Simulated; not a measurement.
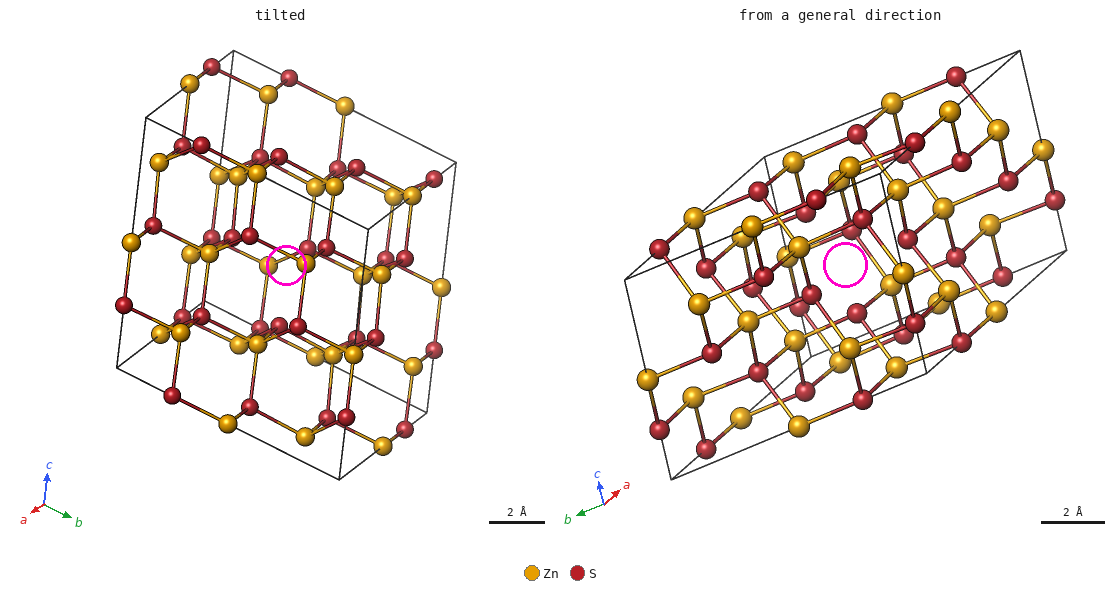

Shown here is a ball-and-stick view of the crystal, taken slightly off an axis and from a general direction. Atoms at the boundary of the supercell (the box) are drawn once for each face, edge or corner they touch. The host is ZnS, in a cell of 32 sites, and the cell carries a charge of -1. A ring marks the defect's site.

What imperfection does the supercell contain?

A zinc vacancy. Around the empty site lie four S at about 2.2 to 2.3 Å.

Computational set-up: DFT PBEsol, scalar-relativistic, plane waves, PAW, wavefunction cutoff 420 eV, the zone sampled with 2×2×2 points, Gaussian smearing of 0.01 eV, collinear spins.

Does the defective cell carry a moment?

Yes, 1.0 μB in the cell.

The atoms were relaxed in the host's cell with DFT PBEsol, scalar-relativistic, plane waves, PAW.

Time and hardware: the PBEsol relaxation behind this (31 atoms in its input) needed 3.8 min of wall time on 4 threads of Arm Neoverse V2, with a peak memory of 2.4 GiB. The machine was shared, and the program was a development build.
